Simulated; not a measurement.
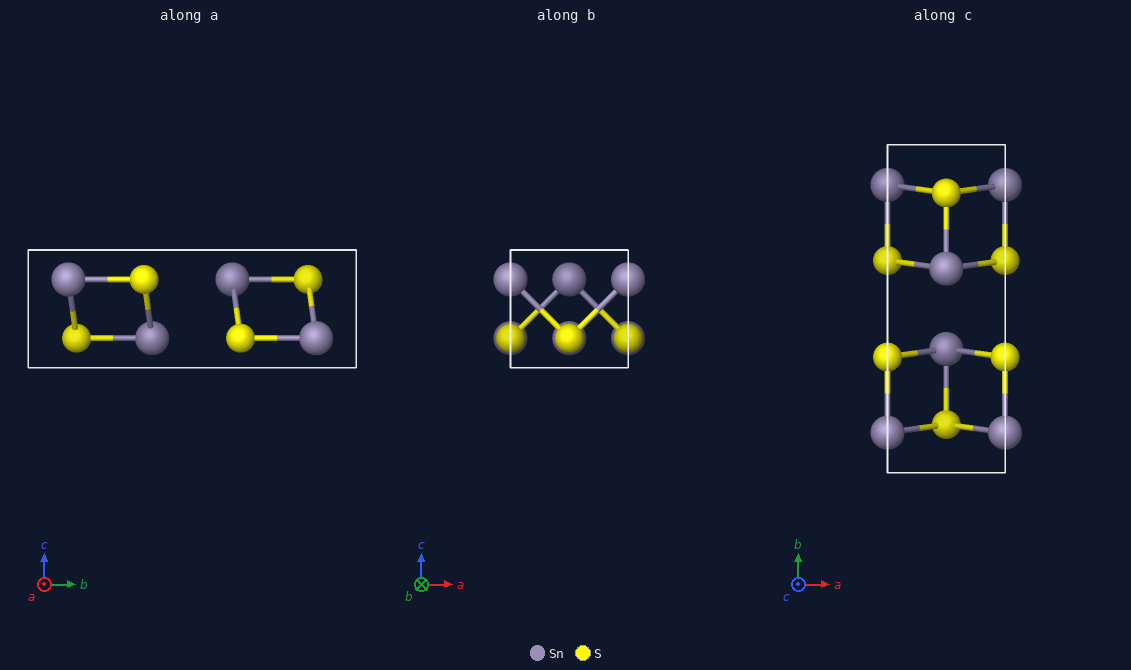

An orthographic ball-and-stick view of the structure, along the a axis, along the b axis and along the c axis. One conventional unit cell is framed, with atoms on its boundary repeated.

Edges and angles: a = 4.00 Å, b = 11.17 Å, c = 4.00 Å, α = 90.00°, β = 90.00°, γ = 90.00°.

Sticks mark S–Sn up to 3.17 Å (cut-off distances).

Q: Which compound is drawn?

A: SnS. The cell holds 4 Sn, 4 S, counting shared atoms by their share.

Q: What lattice type does the structure have?

A: Base-centred orthorhombic.

Q: Which of the 230 space groups is it?

A: Cmcm (No. 63), with Sn on 4c and S on 4c.

Q: How do the bonded atoms link up through the crystal?

A: The bonds build SnS layers parallel to (010).

The cell started as a measured structure from the Crystallography Open Database. The structure drawn was relaxed with the program, DFT LDA, scalar-relativistic, plane waves, PAW.

The LDA cell relaxation behind this (4 atoms in its input) took 25 s on one thread of Intel Xeon 6975P-C (Granite Rapids), with a peak memory of 0.64 GiB. The host was shared with other jobs. The program was a development build.
